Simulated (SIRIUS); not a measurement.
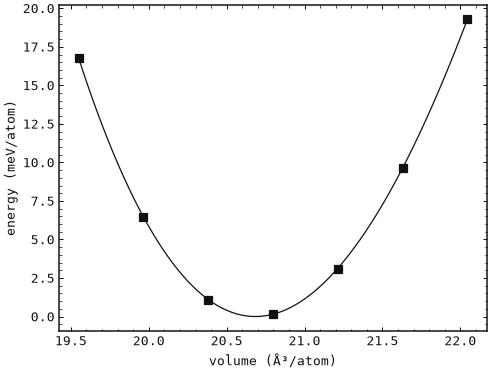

Plotted: energy against volume for BaO, space group Fm-3m (No. 225).

The given structure:
```
Ba O
1.0
     0.00000    2.75000    2.75000
     2.75000    0.00000    2.75000
     2.75000    2.75000    0.00000
Ba O
1 1
Direct
  0.00000 0.00000 0.00000
  0.50000 0.50000 0.50000
```

Calculation (SIRIUS 7.12.0): all-electron LAPW DFT, no spin polarisation; energies at scaled volumes of the given cell, shape and fractions fixed, counted from the fit's minimum, third-order Birch-Murnaghan fit. Level: PBEsol.

```json
{"setting": "k mesh", "value": "8×8×8"}
{"setting": "occupations", "value": "Fermi–Dirac"}
{"setting": "smearing width", "value": "0.05 eV"}
{"setting": "potentials", "value": "all electron FP LAPW"}
{"setting": "program settings", "value": "basis apw+lo standard, gk cutoff 4.5 1/bohr, pw cutoff 23 1/bohr"}
```

This calculation gives: equilibrium volume 20.68 Å³/atom and bulk modulus 77.7 GPa.

Now the level changes from PBEsol to LDA. What happens?

The equilibrium volume falls from 20.68 to 20.06 Å³/atom (−3.0 %) and the bulk modulus rises from 77.7 to 85.8 GPa (+10 %).

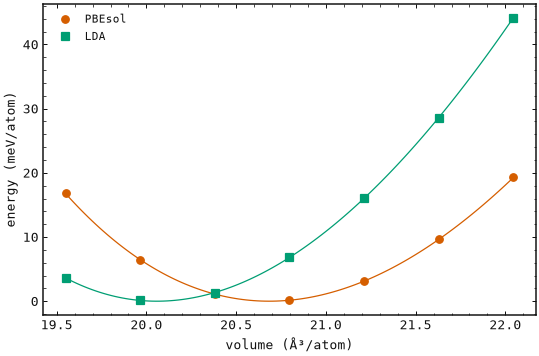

The two results together.

V0 and the bulk modulus come from third-order Birch–Murnaghan fits.

Wall times with 2 atoms in the input: LDA equation of state, 12 min on one thread of Arm Neoverse V2; PBEsol equation of state, 15 min on one thread of Intel Xeon Platinum 8259CL (Skylake/Cascade Lake). This isn't a like-for-like benchmark. The hosts were shared, so the times are rough.
